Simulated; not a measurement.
System: Al₃Ni₂, space group P-3m1 (No. 164).

The given structure:
```xyz
5
Lattice="3.9942 0.0000 0.0000 -1.9971 3.4591 0.0000 0.0000 0.0000 4.8809" Properties=species:S:1:pos:R:3 pbc="T T T"
Ni    1.9971    1.1530    4.1655
Ni    0.0000    2.3060    0.7154
Al    1.9971    1.1530    1.7177
Al    0.0000    2.3060    3.1632
Al    0.0000    0.0000    0.0000
```

How it was computed, with an electronic-structure code: plane-wave DFT, collinear spins; energies at scaled volumes of the given cell, shape and fractions fixed, counted from the fit's minimum, third-order Birch-Murnaghan fit. Level: PBE, collinear spin.

k mesh 8×8×6; occupations Fermi–Dirac; smearing width 0.05 eV; potentials built-in PAW; wave cutoff 420 eV; density cutoff 1680 eV.

What does the calculation give for the energy and pressure against volume? The volume takes the values 12.68, 12.95, 13.22, 13.49, 13.76, 14.03, 14.30 Å³/atom.

A third-order Birch–Murnaghan fit gives V0 = 13.89 Å³/atom, B0 = 133 GPa and B′ = 4.3. The energy is 51.35 meV/atom at volume 12.68 Å³/atom and 4.78 meV/atom at 14.30 Å³/atom; the lowest computed point is at volume 13.76 Å³/atom (0.51 meV/atom). The pressure falls from 14.76 GPa at volume 12.68 Å³/atom to −3.64 GPa at 14.30 Å³/atom, and changes sign near 13.89 Å³/atom.

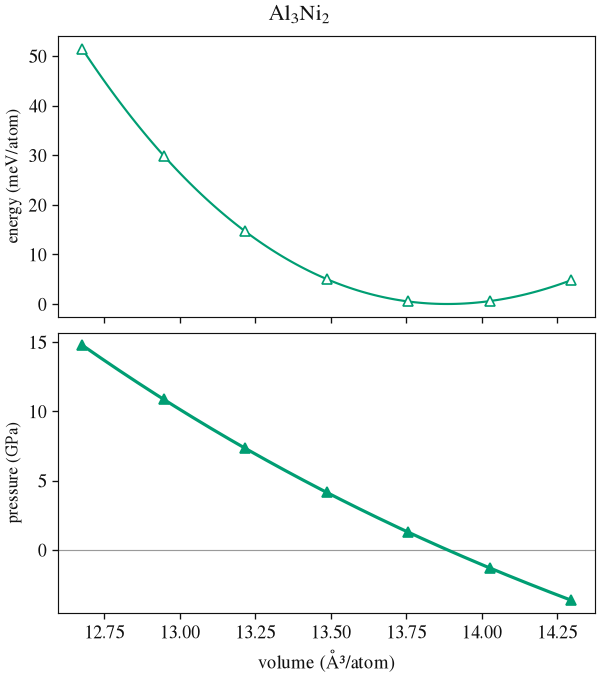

Note: the atomic fractions, and in a volume scan the shape, are frozen while scaling, which makes layered, chain and framework solids too stiff.

The PBE equation of state behind this (5 atoms in its input) took 53 s of wall time on 2 threads of Arm Neoverse V2. The host was shared, so the time is rough. The program was a development build.
